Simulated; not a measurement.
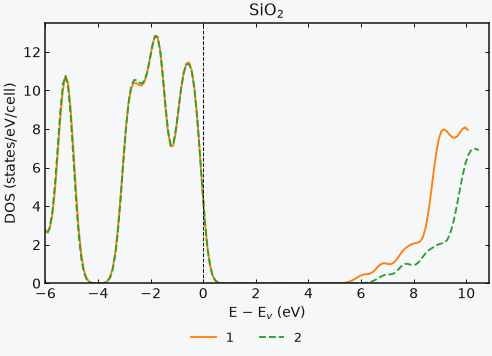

Total densities of states of SiO2, space group Ama2, 12 atoms in the primitive cell (a = 8.28 Å, b = 5.06 Å, c = 5.06 Å, α = 121.21°, β = 90.00°, γ = 90.00°), by two methods on the same cell. The DOS curves are built from the levels of the k mesh with Gaussians 0.55 eV wide, which also blur the band edges; ripples of that width can come from the mesh. Each is counted from its own valence-band top.

**Which curve is which? The methods: r2SCAN, LDA.**

1 is LDA; 2 is r2SCAN. LDA gives a gap of 5.58 eV and r2SCAN gives a gap of 6.42 eV.

Settings. LDA: built-in PAW, no spin polarisation, no spin-orbit coupling, 4×6×6 k mesh, 420 eV cutoff, Fermi-Dirac smearing of 0.05 eV. r2SCAN: built-in PAW, no spin polarisation, no spin-orbit coupling, 4×6×6 k mesh, 500 eV cutoff, Fermi-Dirac smearing of 0.05 eV.

Gaps are the smallest over all k points computed. The PAW data sets were made with another functional. LDA, GGA and most meta-GGA functionals understate gaps. The usual form of SiO2 is α-quartz.

Wall-clock times with 12 atoms in the input: r2SCAN band structure, 60 s; LDA band structure, 64 s. They ran on 4 threads of Arm Neoverse V1. Each time covers all that its run computed. The hosts were shared, so the times are rough. The program was a development build.
